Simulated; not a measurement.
# Geometry relaxation, with input and output: LiNbO3 (part 2 of 2)

LiNbO3 (R-3c, 10 atoms in the cell); DFT PBE, scalar-relativistic, plane waves, PAW, no spin polarisation; cutoff 420 eV, 6×6×6 k-mesh, Gaussian smearing of 0.02 eV. The structure derives from a Materials Project entry.

Geometry of the input (Å; fractional positions):
```
2.6347  1.5212  4.6344
-2.6347  1.5212  4.6344
0.0000  -3.0423  4.6344
Li 0.2500  0.2500  0.2500
Li 0.7500  0.7500  0.7500
Nb 0.5000  0.5000  0.5000
Nb 0.0000  0.0000  0.0000
O  0.1296  0.3704  0.7500
O  0.3704  0.7500  0.1296
O  0.8704  0.6296  0.2500
O  0.2500  0.8704  0.6296
O  0.6296  0.2500  0.8704
O  0.7500  0.1296  0.3704
```

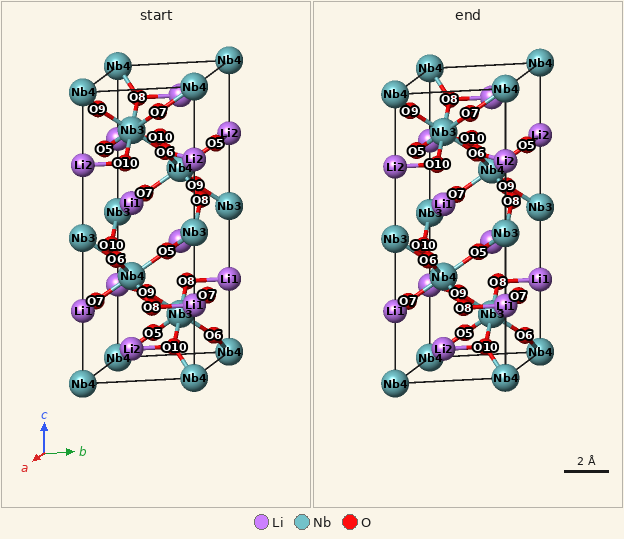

*Before (left) and after (right) the relaxation, at one scale (ball-and-stick view of the cell 3 times as large as that of the calculation, set on its symmetry axes, seen slightly off an axis).*

After 5 geometry steps the energy has fallen by 49.7 meV per cell of the calculation. The largest force component goes from 0.21 to under 0.0001 eV/Å. The pressure goes from −5.21 to −0.01 GPa. The atoms keep their places relative to the cell (all moves are under 0.005 Å). Cell: a = b 5.269 → 5.223 Å (−0.9 %), c 13.903 → 13.795 Å (−0.8 %). Volume −2.5 %. Among the contacts that change: Nb3–O10 2.015 → 1.996 Å, Li1–O7 2.000 → 1.987 Å. The space group stays R-3c (No. 167). The energy change given includes the shifts at the re-selections in mid-walk, which come without any move. A last SCF at the same geometry on a re-selected plane-wave basis shifts the energy by +0.5 meV per cell of the calculation. (Atoms are counted from 1 in the order of the input.)

```
basis re-selected at this cell: Δ(F+E_penalty+E_count) = +4.718e-4 eV, ΔP = -0.004 GPa vs the last step (what re-selecting the basis moved, of the pressure what is left beyond the Pulay correction that the steps carried, after the strain that the cell walked since its last selection, with what the two solves' SCF thresholds leave and, on support functions, any second-order correction that the steps lacked; it is no measure of the basis error at this ecutwfc). This SCF's stress stands 5.75e-3 GPa from its target on what of the cell is left free (relax.cell.stress_tol is 5.00e-2 GPa) and its largest allowed force component is 4.14e-5 eV/Å (relax.f_tol is 5.00e-3 eV/Å): within both
SCF converged after 5 iterations
Free energy (F): -12929.182715 eV
Harris-Foulkes:  -12929.182715 eV  (|F-HF|=9.09e-12)
Internal energy: -12929.182715 eV  (E = F + TS)
E sigma→0 (E₀):  -12929.182715 eV
Fermi energy:    8.415354 eV
--- Per-component energies (eV) ---
  E_band       = -539.483822
  E_kinetic    = 1882.427447
  E_local      = -4331.826693  (includes V_loc(G=0)·N_el)
  E_nonlocal   = 448.271947
  E_hartree    = 1465.867776
  E_xc         = -817.015473
  E_vxc        = -1020.404479  (∫ρ·V_xc dr)
  E_paw        = -7133.207638  (= ΣΔE_a)
  E_vpaw       = -449.702250  (= ΣTr[D̂ρ^β])
  E_aug_tail   = 0.014546  (compensation charges beyond the density's cutoff)
  E_ewald      = -4443.714626
  E_smearing   = -0.000000  (= −TS)
  E_closure    = 0.000000  (closes the sum)
  Σ components = -12929.182715   (vs F -12929.182715, Δ=0.00e0)
--- Forces (eV/Å), atoms counted from 1 ---
  atom   1  Li     0.00000000    -0.00000000    -0.00000000
  atom   2  Li    -0.00000000     0.00000000     0.00000000
  atom   3  Nb    -0.00000000     0.00000000    -0.00000000
  atom   4  Nb     0.00000000     0.00000000    -0.00000000
  atom   5  O      0.00004136     0.00000000    -0.00000000
  atom   6  O     -0.00002068    -0.00003582     0.00000000
  atom   7  O     -0.00004136    -0.00000000     0.00000000
  atom   8  O      0.00002068    -0.00003582    -0.00000000
  atom   9  O      0.00002068     0.00003582    -0.00000000
  atom  10  O     -0.00002068     0.00003582     0.00000000
  max |Σ_I F_I| component: 2.02e-18 eV/Å
--- Stress (GPa, compression-positive) ---
       -0.005490      -0.000000      -0.000000
       -0.000000      -0.005490      -0.000000
       -0.000000      -0.000000      -0.005746
  P = ⅓ Tr σ = -0.0056 GPa (-0.056 kbar)
--- Band table (eV; the first three rows and the last of 32) ---
  k-point 0: bands = ["-47.3225", "-47.3089", "-35.7474", "-35.7456", "-23.5487", "-23.5487", "-23.5294", "-23.3900", "-23.3900", "-23.3489", "-9.8560", "-9.3305", "-9.3305", "-8.1520", "-8.1434", "-8.1434", "2.3328", "2.3328", "2.7011", "2.8410", "2.8410", "3.7343", "4.9278", "4.9278", "5.4947", "5.8435", "6.4072", "6.6853", "6.6853", "6.9122", "6.9122", "6.9599", "6.9599", "7.0908", "9.7162", "9.7162", "9.8845", "11.7813", "11.7813", "12.7319", "14.1602", "14.4730", "14.4730", "17.9455"]
  k-point 1: bands = ["-47.3216", "-47.3098", "-35.7473", "-35.7457", "-23.5391", "-23.5385", "-23.5177", "-23.4016", "-23.4011", "-23.3614", "-9.7519", "-9.2637", "-9.2600", "-8.2672", "-8.2392", "-8.2346", "2.5243", "2.5489", "2.8720", "2.9540", "2.9740", "3.7517", "4.7481", "4.8729", "5.2587", "5.7210", "6.1679", "6.3250", "6.5249", "6.7390", "6.8050", "6.8656", "7.0296", "7.1016", "9.9747", "10.0388", "10.1802", "11.8820", "11.8873", "12.5287", "14.4209", "14.5176", "14.5306", "17.5559"]
  k-point 2: bands = ["-47.3191", "-47.3123", "-35.7470", "-35.7461", "-23.5120", "-23.5104", "-23.4855", "-23.4325", "-23.4311", "-23.3952", "-9.4625", "-9.0819", "-9.0636", "-8.5898", "-8.4700", "-8.4687", "3.0274", "3.0446", "3.2587", "3.3565", "3.4534", "3.8529", "4.3227", "4.5804", "4.6387", "5.2492", "5.3718", "5.4706", "6.4395", "6.7447", "6.8008", "6.8044", "7.0320", "7.0463", "10.5895", "10.6359", "10.8180", "11.8025", "11.8235", "12.0394", "14.6784", "14.9374", "15.3408", "16.8043"]
  k-point 31: bands = ["-47.3157", "-47.3157", "-35.7465", "-35.7465", "-23.4708", "-23.4708", "-23.4708", "-23.4708", "-23.4423", "-23.4423", "-9.0604", "-9.0604", "-8.7734", "-8.7734", "-8.7734", "-8.7734", "3.5245", "3.5245", "3.5245", "3.5245", "3.9894", "3.9894", "4.3400", "4.3400", "4.3400", "4.3400", "4.7832", "4.7832", "6.5673", "6.5673", "6.8642", "6.8642", "6.8642", "6.8642", "11.3087", "11.3087", "11.5627", "11.5627", "11.5627", "11.5627", "15.7119", "15.7119", "15.7119", "15.7119"]
--- Relaxed structure (6 steps of the walk, 6 accepted, 2 SCFs on fresh bases) ---
  F+E_penalty+E_count = -12929.18271523 eV   max|allowed force component| = 4.136e-5 eV/Å   (the final SCF, on the basis selected at the relaxed cell)
  cell:  # Å, volume = 108.6342 Å³
    - [2.6115006926499125, 1.5077506278903208, 4.598284542887775]
    - [-2.6115006926499125, 1.5077506278903208, 4.598284542887775]
    - [-3.404645921868458e-34, -3.0155012557806424, 4.598284542887775]
  atoms:
    - { symbol: Li, position: [0.24999999999999997, 0.24999999999999997, 0.25] }
    - { symbol: Li, position: [0.75, 0.75, 0.75] }
    - { symbol: Nb, position: [0.49999999999999994, 0.49999999999999994, 0.5] }
    - { symbol: Nb, position: [9.100873351970693e-20, -8.388124349784898e-20, -7.127490021857833e-21] }
    - { symbol: O, position: [0.13037042325085751, 0.36962957674914243, 0.75] }
    - { symbol: O, position: [0.36962957674914243, 0.75, 0.13037042325085751] }
    - { symbol: O, position: [0.8696295767491424, 0.6303704232508575, 0.25000000000000006] }
    - { symbol: O, position: [0.2499999999999999, 0.8696295767491425, 0.6303704232508576] }
    - { symbol: O, position: [0.6303704232508576, 0.25, 0.8696295767491424] }
    - { symbol: O, position: [0.75, 0.1303704232508574, 0.36962957674914243] }
```

**Trajectory as extended XYZ (Å, eV, eV/Å), 8 frames, from step=1 to step=8**
```
10
Lattice="2.6347 1.5212 4.6344 -2.6347 1.5212 4.6344 0.0000 -3.0423 4.6344" Properties=species:S:1:pos:R:3:forces:R:3 step=1 energy=-12929.13345 pressure_GPa=-5.21
Li    0.0000    0.0000    3.4758    0.0000   0.0000   0.0000
Li    0.0000    0.0000   10.4273    0.0000   0.0000   0.0000
Nb    0.0000    0.0000    6.9515    0.0000   0.0000   0.0000
Nb    0.0000    0.0000    0.0000    0.0000   0.0000   0.0000
O    -0.6343   -1.5212    5.7930    0.2117   0.0000   0.0000
O    -1.0002    1.3099    5.7930   -0.1058  -0.1833   0.0000
O     0.6343    1.5212    8.1101   -0.2117   0.0000   0.0000
O    -1.6345   -0.2113    8.1101    0.1058  -0.1833   0.0000
O     1.0002   -1.3099    8.1101    0.1058   0.1833   0.0000
O     1.6345    0.2113    5.7930   -0.1058   0.1833   0.0000
10
Lattice="2.6133 1.5088 4.5922 -2.6133 1.5088 4.5922 0.0000 -3.0176 4.5922" Properties=species:S:1:pos:R:3:forces:R:3 step=2 energy=-12929.19174 pressure_GPa=0.44
Li    0.0000    0.0000    3.4442    0.0000   0.0000   0.0000
Li    0.0000    0.0000   10.3325    0.0000   0.0000   0.0000
Nb    0.0000    0.0000    6.8884    0.0000   0.0000   0.0000
Nb    0.0000    0.0000    0.0000    0.0000   0.0000   0.0000
O    -0.6205   -1.5088    5.7403   -0.0337   0.0000   0.0000
O    -0.9964    1.2918    5.7403    0.0169   0.0292   0.0000
O     0.6205    1.5088    8.0364    0.0337   0.0000   0.0000
O    -1.6169   -0.2170    8.0364   -0.0169   0.0292   0.0000
O     0.9964   -1.2918    8.0364   -0.0169  -0.0292   0.0000
O     1.6169    0.2170    5.7403    0.0169  -0.0292   0.0000
10
Lattice="2.6135 1.5089 4.6009 -2.6135 1.5089 4.6009 0.0000 -3.0179 4.6009" Properties=species:S:1:pos:R:3:forces:R:3 step=3 energy=-12929.19137 pressure_GPa=-0.06
Li    0.0000    0.0000    3.4507    0.0000   0.0000   0.0000
Li    0.0000    0.0000   10.3520    0.0000   0.0000   0.0000
Nb    0.0000    0.0000    6.9013    0.0000   0.0000   0.0000
Nb    0.0000    0.0000    0.0000    0.0000   0.0000   0.0000
O    -0.6217   -1.5089    5.7511   -0.0126   0.0000   0.0000
O    -0.9959    1.2929    5.7511    0.0063   0.0109   0.0000
O     0.6217    1.5089    8.0516    0.0126   0.0000   0.0000
O    -1.6176   -0.2161    8.0516   -0.0063   0.0109   0.0000
O     0.9959   -1.2929    8.0516   -0.0063  -0.0109   0.0000
O     1.6176    0.2161    5.7511    0.0063  -0.0109   0.0000
10
Lattice="2.6135 1.5089 4.5990 -2.6135 1.5089 4.5990 0.0000 -3.0179 4.5990" Properties=species:S:1:pos:R:3:forces:R:3 step=4 energy=-12929.19163 pressure_GPa=-0.06
Li    0.0000    0.0000    3.4492    0.0000   0.0000   0.0000
Li    0.0000    0.0000   10.3477    0.0000   0.0000   0.0000
Nb    0.0000    0.0000    6.8985    0.0000   0.0000   0.0000
Nb    0.0000    0.0000    0.0000    0.0000   0.0000   0.0000
O    -0.6231   -1.5089    5.7487   -0.0041   0.0000   0.0000
O    -0.9952    1.2941    5.7487    0.0021   0.0036   0.0000
O     0.6231    1.5089    8.0482    0.0041   0.0000   0.0000
O    -1.6183   -0.2149    8.0482   -0.0021   0.0036   0.0000
O     0.9952   -1.2941    8.0482   -0.0021  -0.0036   0.0000
O     1.6183    0.2149    5.7487    0.0021  -0.0036   0.0000
10
Lattice="2.6124 1.5083 4.5998 -2.6124 1.5083 4.5998 0.0000 -3.0165 4.5998" Properties=species:S:1:pos:R:3:forces:R:3 step=5 energy=-12929.19198 pressure_GPa=0.01
Li    0.0000    0.0000    3.4498    0.0000   0.0000   0.0000
Li    0.0000    0.0000   10.3495    0.0000   0.0000   0.0000
Nb    0.0000    0.0000    6.8996    0.0000   0.0000   0.0000
Nb    0.0000    0.0000    0.0000    0.0000   0.0000   0.0000
O    -0.6241   -1.5083    5.7497    0.0000   0.0000   0.0000
O    -0.9941    1.2946    5.7497    0.0000   0.0000   0.0000
O     0.6241    1.5083    8.0496    0.0000   0.0000   0.0000
O    -1.6182   -0.2136    8.0496    0.0000   0.0000   0.0000
O     0.9941   -1.2946    8.0496    0.0000   0.0000   0.0000
O     1.6182    0.2136    5.7497    0.0000   0.0000   0.0000
10
Lattice="2.6124 1.5083 4.5998 -2.6124 1.5083 4.5998 0.0000 -3.0165 4.5998" Properties=species:S:1:pos:R:3:forces:R:3 step=6 energy=-12929.18271 pressure_GPa=-0.15
Li    0.0000    0.0000    3.4498    0.0000   0.0000   0.0000
Li    0.0000    0.0000   10.3495    0.0000   0.0000   0.0000
Nb    0.0000    0.0000    6.8996    0.0000   0.0000   0.0000
Nb    0.0000    0.0000    0.0000    0.0000   0.0000   0.0000
O    -0.6241   -1.5083    5.7497   -0.0001   0.0000   0.0000
O    -0.9941    1.2946    5.7497    0.0000   0.0001   0.0000
O     0.6241    1.5083    8.0496    0.0001   0.0000   0.0000
O    -1.6182   -0.2136    8.0496    0.0000   0.0001   0.0000
O     0.9941   -1.2946    8.0496    0.0000  -0.0001   0.0000
O     1.6182    0.2136    5.7497    0.0000  -0.0001   0.0000
10
Lattice="2.6115 1.5078 4.5983 -2.6115 1.5078 4.5983 0.0000 -3.0155 4.5983" Properties=species:S:1:pos:R:3:forces:R:3 step=7 energy=-12929.18319 pressure_GPa=-0.00
Li    0.0000    0.0000    3.4487    0.0000   0.0000   0.0000
Li    0.0000    0.0000   10.3461    0.0000   0.0000   0.0000
Nb    0.0000    0.0000    6.8974    0.0000   0.0000   0.0000
Nb    0.0000    0.0000    0.0000    0.0000   0.0000   0.0000
O    -0.6248   -1.5078    5.7479    0.0000   0.0000   0.0000
O    -0.9933    1.2950    5.7479    0.0000   0.0000   0.0000
O     0.6248    1.5078    8.0470    0.0000   0.0000   0.0000
O    -1.6182   -0.2128    8.0470    0.0000   0.0000   0.0000
O     0.9933   -1.2950    8.0470    0.0000   0.0000   0.0000
O     1.6182    0.2128    5.7479    0.0000   0.0000   0.0000
10
Lattice="2.6115 1.5078 4.5983 -2.6115 1.5078 4.5983 0.0000 -3.0155 4.5983" Properties=species:S:1:pos:R:3:forces:R:3 step=8 energy=-12929.18272 pressure_GPa=-0.01
Li    0.0000    0.0000    3.4487    0.0000   0.0000   0.0000
Li    0.0000    0.0000   10.3461    0.0000   0.0000   0.0000
Nb    0.0000    0.0000    6.8974    0.0000   0.0000   0.0000
Nb    0.0000    0.0000    0.0000    0.0000   0.0000   0.0000
O    -0.6248   -1.5078    5.7479    0.0000   0.0000   0.0000
O    -0.9933    1.2950    5.7479    0.0000   0.0000   0.0000
O     0.6248    1.5078    8.0470    0.0000   0.0000   0.0000
O    -1.6182   -0.2128    8.0470    0.0000   0.0000   0.0000
O     0.9933   -1.2950    8.0470    0.0000   0.0000   0.0000
O     1.6182    0.2128    5.7479    0.0000   0.0000   0.0000
```

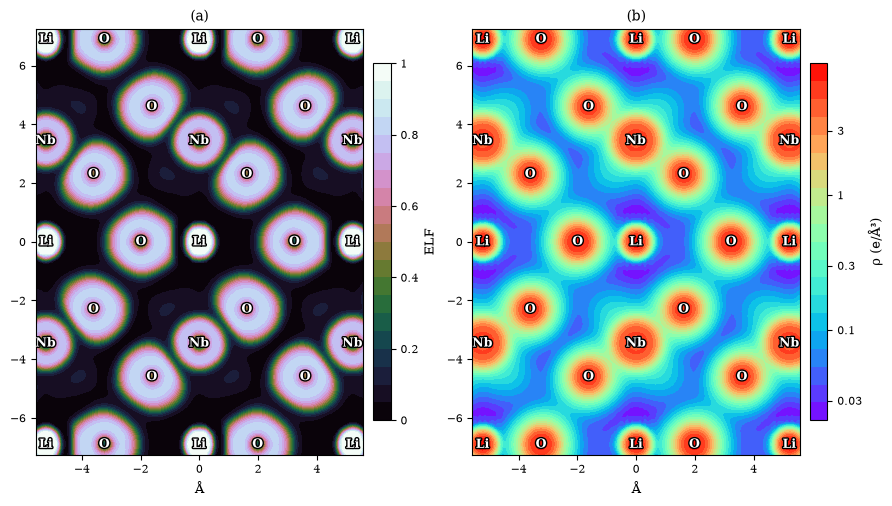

*(a) ELF; (b) valence charge density (pseudo) on the (010) plane of the conventional cell.*

The section cuts through Li, Nb and O sites. Li–O (1.99 Å): ρ is about 0.34 e/Å³ halfway; the ELF is about 0.60 at the midpoint. Nb–O (2.00 Å): the density is about 0.87 e/Å³ at the midpoint; the ELF peaks at about 0.80 in the valence shell of O, 0.6 Å from its nucleus, and drops to about 0.25 between the two atoms. Away from the nuclei the density in this plane falls to 0.02 e/Å³ at its lowest. The strong features right at Li and Nb lie inside the PAW spheres (semicore, d or f shells) and say nothing about bonding. The plotted fields are those of the smooth pseudo-waves, so they aren't physical inside the PAW spheres.

**Summary**

| quantity | value |
| --- | --- |
| outcome | converged |
| space group (tolerance 0.01 Å) | R-3c (167) |
| electrons treated | 68 |
| free energy | −12929.1827 eV |
| Fermi energy | 8.415 eV |
| gap on the k-point mesh | 2.51 eV |
| pressure | −0.01 GPa |
| final volume | 108.63 Å³ |
| largest force (length of the vector) at the end | under 0.001 eV/Å |
| final cell | a = 5.499 Å, b = 5.499 Å, c = 5.499 Å, α = 56.71°, β = 56.71°, γ = 56.71° |
| hardware | 4 threads of Intel Xeon (Granite Rapids), 32 GiB of memory available, shared host |
| wall time | 9.7 s (CPU time 35 s) |
| peak memory | 0.6 GiB |
